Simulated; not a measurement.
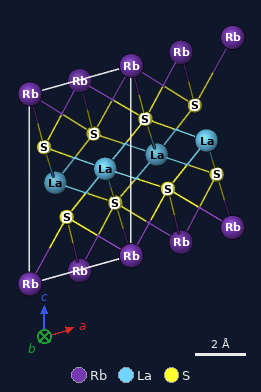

Starting structure of solid RbLaS$_{2}$ (built on the database structure type). Style: ball-and-stick. Shown: the cell of the calculation, reduced to other axes, repeated 2 × 1 × 1 with one cell outlined, along the b axis. Lengths and directions refer to the drawn axes.

Case: shaken.

Theory: DFT, PBEsol, plane waves, PAW.

Input
```yaml
crystal:
  lattice:
    - [4.3579421955, 2.599143641, 14.89566421]
    - [-2.0610409986, 1.3061320681, 7.4133722425]
    - [0.0646463906, -2.3910119222, 7.3955096088]
  atoms:
    - { symbol: Rb, position: [0.0005995548, 0.0062747373, -0.0058527505] }
    - { symbol: La, position: [0.25700512, 0.4922122895, 0.4994626272] }
    - { symbol: S, position: [0.3781205263, 0.7678003482, 0.778255224] }
    - { symbol: S, position: [0.1232292428, 0.2451389078, 0.2117099083] }
    - { symbol: Rb, position: [0.4954204751, 0.0021295211, 0.0110955001] }
    - { symbol: La, position: [0.7443284515, 0.5120507254, 0.5053353621] }
    - { symbol: S, position: [0.8827506912, 0.7507029666, 0.7875223667] }
    - { symbol: S, position: [0.6166819766, 0.232581901, 0.2334480701] }
kpoints:
  mp_grid: { grid: [4, 6, 6] }
hamiltonian:
  xc: pbesol
scf:
  occupations: { method: fermi_dirac, width: 0.05 }
relax:
  f_tol: 0.01
  cell: {}
  max_steps: 120
output:
  write_density: true
  write_potential: true
  elf: true
  volumetric_format: npy
```

Run as
```bash
dft run input.yaml --threads 2 --pin off --max-ram 2211MiB --backend cpu --events-out ev --progress --plain --runs-dir out
```

> Predict the outcome.

S4 moves most relative to the cell: 0.090 Å roughly along [−3 −1 0]. By element the largest moves are S 0.090 Å, La 0.055 Å, Rb 0.037 Å. Cell: a 4.265 → 4.267 Å (+0.1 %), b 7.346 → 7.391 Å (+0.6 %), c 7.773 → 7.934 Å (+2.1 %), α 82.2° → 81.1°, β 74.5° → 74.4°, γ 89.8° → 90.0°. Volume +2.4 %. Among the contacts that change: La2–S4 2.778 → 2.885 Å, Rb1–S7 3.254 → 3.349 Å, La6–S7 2.809 → 2.885 Å, La6–S7 (another image) 2.958 → 2.885 Å. Among the angles between lasting bonds that change: La6–S8–La6 98.7° → 95.4°, S8–La6–S8 98.7° → 95.4°, S7–La6–S8 176.8° → 180.0°. The space group (tolerance 0.01 Å) goes from P1 (No. 1) to R-3m (No. 166). Over 3 accepted moves (5 points after the start) the energy falls by 16.3 meV per atom. The largest force component goes from 0.64 to 0.0012 eV/Å. Pressure: 1.36 GPa at the start and 0.01 GPa at the end. The line search rejected the trial step at point 1 of the run, counted from 0. The SCF was repeated once at an unchanged geometry on a basis and grid sized afresh for the cell, which shifted the energy by less than 0.05 meV per atom at most.

History of the run:

| step | E − E(0), meV/atom | largest force component, eV/Å | pressure, GPa | volume, Å³/atom | note |
| --- | --- | --- | --- | --- | --- |
| 0 | 0.00 | 0.6381 | 1.36 | 29.044 |  |
| 1 | 12.83 | 1.2570 | -0.72 | 30.015 | rejected |
| 2 | -15.44 | 0.1068 | -0.07 | 29.680 |  |
| 3 | -16.20 | 0.0207 | 0.01 | 29.773 |  |
| 4 | -16.27 | 0.0012 | 0.01 | 29.732 |  |
| 5 | -16.29 | 0.0012 | 0.01 | 29.732 | same geometry, new basis |

After the run, drawn alike:

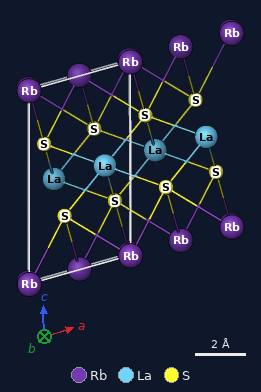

Timing: the PBEsol relaxation behind this (8 atoms in its input) took 4.1 min on 2 threads of Arm Neoverse V2, with a peak memory of 0.84 GiB. The host was shared, and the program was a development build.
